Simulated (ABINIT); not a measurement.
System: BeTe (space group F-43m).

How it was computed, with ABINIT 10.8.3: plane-wave DFT, no spin polarisation; energies at scaled volumes of the given cell, shape and fractions fixed, counted from the fit's minimum, third-order Birch-Murnaghan fit. All runs: no spin polarisation.

| setting | value |
| --- | --- |
| k mesh | 8×8×8 |
| occupations | Fermi–Dirac |
| smearing width | 0.05 eV |
| potentials | JTH PAW PBE v2.0 |
| wave cutoff | 517 eV |

What does the calculation give for the energy against volume, with one curve for each functional? The cases: PBE + D3; PBE + D3(BJ); PBE + D2.

The fitted equilibrium volumes, smallest first, are PBE + D3(BJ) 21.782, PBE + D2 22.197, PBE + D3 22.271 Å³/atom. The fitted bulk moduli, smallest first, are PBE + D3 59.3, PBE + D3(BJ) 63.0, PBE + D2 68.4 GPa.

PBE + D3:
```csv
volume (Å³/atom),energy (meV/atom)
19.98,51.57
20.40,33.15
20.83,19.17
21.25,9.22
21.68,3.03
22.10,0.26
22.53,0.53
```

PBE + D3(BJ):
```csv
volume (Å³/atom),energy (meV/atom)
19.98,33.64
20.40,19.02
20.83,8.81
21.25,2.59
21.68,0.09
22.10,0.94
22.53,4.77
```

PBE + D2:
```csv
volume (Å³/atom),energy (meV/atom)
19.98,55.53
20.40,35.17
20.83,19.84
21.25,9.11
21.68,2.67
22.10,0.12
22.53,1.02
```

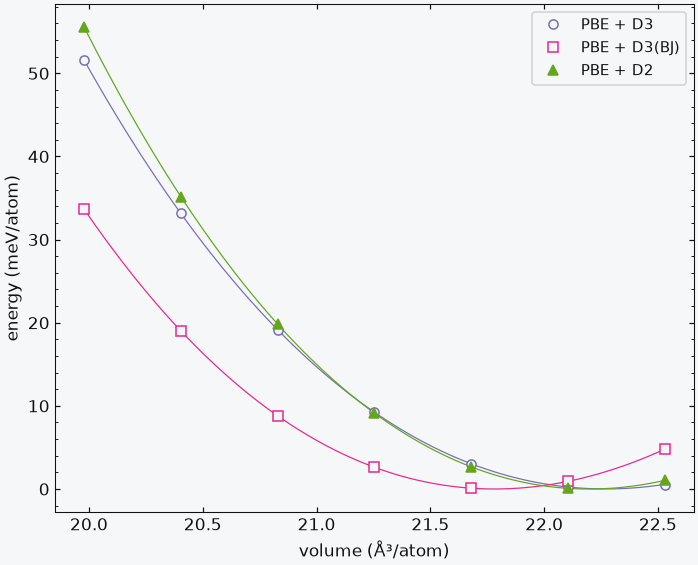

Caveats: pressures at fixed basis lie under the slope of the energies.

Wall times with 2 atoms in the input: PBE+D2 equation of state, 55 s; PBE+D3 equation of state, 56 s; PBE+D3(BJ) equation of state, 56 s. They ran on one thread of Arm Neoverse V1. Launch command: `abinit run.abi > log 2>&1`. The times give a sense of scale, and aren't a controlled comparison. The hosts were shared with other jobs, which can slow a run.
